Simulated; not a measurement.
B₁₆N₁₅ (cell charge +1, with a compensating background) (cell with a defect)

Input

```
crystal:
  lattice:
    - [0.0, 5.7876219412, -3.2948837568]
    - [5.0122276286, -2.8938109706, -3.2948837569]
    - [-5.0122276286, -2.8938109706, -3.2948837569]
  atoms:
    - { symbol: B, position: [-0.0033255563, 0.2486197781, 0.7473789629] }
    - { symbol: B, position: [0.2528448594, 0.0026677104, 0.7503966769] }
    - { symbol: B, position: [0.4984204795, 0.7494842076, 0.7477485628] }
    - { symbol: B, position: [-0.0004504975, 0.5038570443, 0.5002232264] }
    - { symbol: B, position: [0.7460272979, 0.5000729066, 0.7438821046] }
    - { symbol: B, position: [0.2529304906, 0.251709074, 0.501521503] }
    - { symbol: B, position: [0.5245269734, 0.0143545369, 0.5120693336] }
    - { symbol: B, position: [0.0041505037, 0.7524794922, 0.2512307748] }
    - { symbol: B, position: [0.7355130546, 0.7538677278, 0.481011507] }
    - { symbol: B, position: [0.2513983792, 0.5011827828, 0.250156841] }
    - { symbol: B, position: [0.4985051296, 0.2490504112, 0.2483428924] }
    - { symbol: B, position: [-0.0004934787, 0.0013922059, 0.0025197901] }
    - { symbol: B, position: [0.7350361008, -0.012158796, 0.2477566899] }
    - { symbol: B, position: [0.2513342407, 0.7513085421, -0.0001196003] }
    - { symbol: B, position: [0.4975478466, 0.4980062344, -0.0032181054] }
    - { symbol: B, position: [0.7460524902, 0.2451279672, -0.0011527018] }
    - { symbol: "N", position: [0.9158199175, 0.6740228563, 0.4169185399] }
    - { symbol: "N", position: [0.1678173726, 0.4189159402, 0.4174735427] }
    - { symbol: "N", position: [0.6597379091, 0.15552057, 0.1660083681] }
    - { symbol: "N", position: [0.425973268, 0.1700879117, 0.4215613607] }
    - { symbol: "N", position: [0.9157429581, 0.9180501044, 0.1726197102] }
    - { symbol: "N", position: [0.1698631959, 0.6691910711, 0.1679599547] }
    - { symbol: "N", position: [0.6643414652, 0.4146944737, 0.9134625115] }
    - { symbol: "N", position: [0.4148681036, 0.4144508921, 0.1638718139] }
    - { symbol: "N", position: [0.9151818417, 0.16611633, 0.9169226582] }
    - { symbol: "N", position: [0.1677237449, 0.9185892194, 0.9175653999] }
    - { symbol: "N", position: [0.6597347609, 0.6672448865, 0.654293333] }
    - { symbol: "N", position: [0.4147792165, 0.6650029512, 0.9131349959] }
    - { symbol: "N", position: [0.9151886316, 0.4181807718, 0.6648935435] }
    - { symbol: "N", position: [0.1680233291, 0.1686379408, 0.6674065006] }
    - { symbol: "N", position: [0.425856852, 0.9226848323, 0.6687777374] }
  host:
    lattice:
      - [1.2530569071, 0.7234527426, 3.2948837568]
      - [-1.2530569071, 0.7234527426, 3.2948837568]
      - [0.0, -1.4469054853, 3.2948837568]
    atoms:
      - { symbol: B, position: [0.9996975441, 0.9996975441, 0.9996975441] }
      - { symbol: "N", position: [0.3327354559, 0.3327354559, 0.3327354559] }
total_charge: 1
basis:
  ecutwfc: 420
  xc_grid: 2
kpoints:
  mp_grid: { grid: [2, 2, 2], shift: [0.5, 0.5, 0.5] }
hamiltonian:
  xc: pbe
  dispersion: d3bj
scf:
  occupations: { method: gaussian, width: 0.01 }
output:
  forces: true
  stress: false
  eigenvalues: true
  charged_corrections:
    defect_position: [0.66726454, 0.91726454, 0.41726454]
    epsilon: [[6.5997, 0.0, 0.0], [0.0, 6.5997, 0.0], [0.0, 0.0, 3.0904]]
  write_density: true
  write_potential: true
  elf: true
  volumetric_format: npy
relax:
  adjacent_minimum: "off"
  f_tol: 0.025
  max_steps: 45
```

Command:

```sh
dft run input.yaml --threads 4 --pin off --max-ram 10240MiB --backend cpu --events-out ev --progress --plain --runs-dir out
```

The fields are those of the run's last geometry, not of the input's.

Computed with an electronic-structure code, DFT PBE+D3(BJ), scalar-relativistic, plane waves, PAW.

The density is the valence pseudo-density of a PAW calculation; it isn't the true density close to the nuclei.

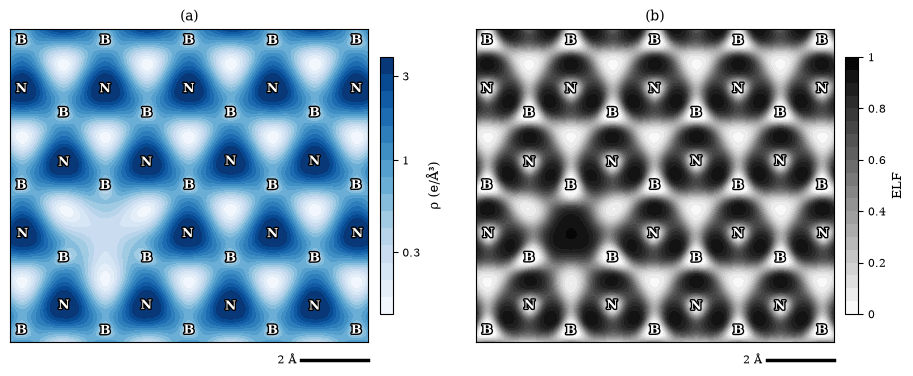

Figure 1. (a) valence charge density (pseudo); (b) ELF on the (111) plane of the calculation cell.

Describe what can be read from this map.

Answer. The section cuts through B and N sites. B–N (1.42 Å): ρ is about 1.9 e/Å³ halfway; the ELF peaks at about 0.90 between the atoms; a polar covalent bond. B–N (1.48 Å): ρ is about 1.7 e/Å³ halfway; the ELF peaks at about 0.90 between the atoms; a polar covalent bond. Between the atoms the lowest density in this plane is 0.13 e/Å³. The ELF has a maximum of about 0.95 in the space between the atoms, on no atom or two-centre bond.

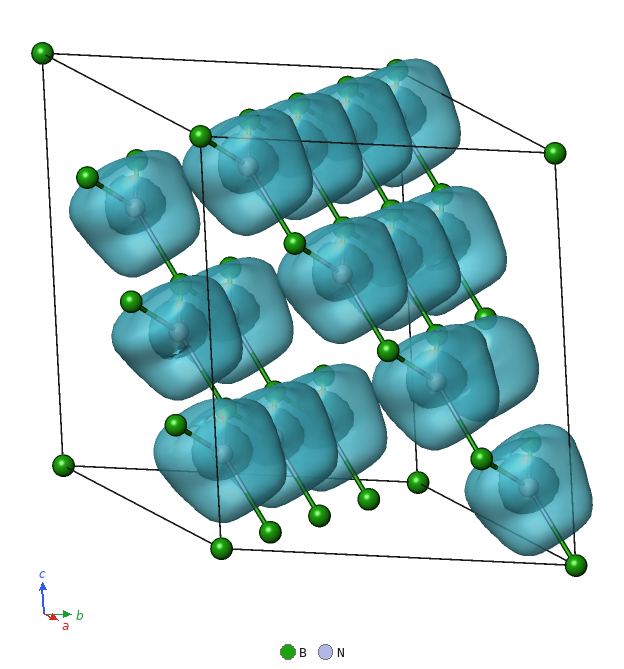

Figure 2. Isosurface of the ELF at 0.7 (cyan), seen slightly off an axis. Only the valence region is drawn (cores and ρ < 0.01 e/Å³ removed). Sticks mark near contacts.

Where are the electrons localised?

Answer. The surface consists of 15 regions on N in which the atom's valence shell and bonds are merged and one pocket between the atoms, centred on no nucleus (multi-centre or interstitial), counted in one cell of 31 atoms. Regions shared between cells count once.

Does the calculation make it a metal, or give it a gap?

Answer. It is gapped, with a Kohn–Sham gap of 3.4 eV at the computed k-points, an upper bound to the gap of this method.

Cost: the PBE+D3(BJ) relaxation behind this (31 atoms in its input) took 25 s (wall time) on 4 threads of AMD EPYC 7R43 (Zen 3), with a peak memory of 0.82 GiB. The machine was shared with other jobs. The program was a development build.
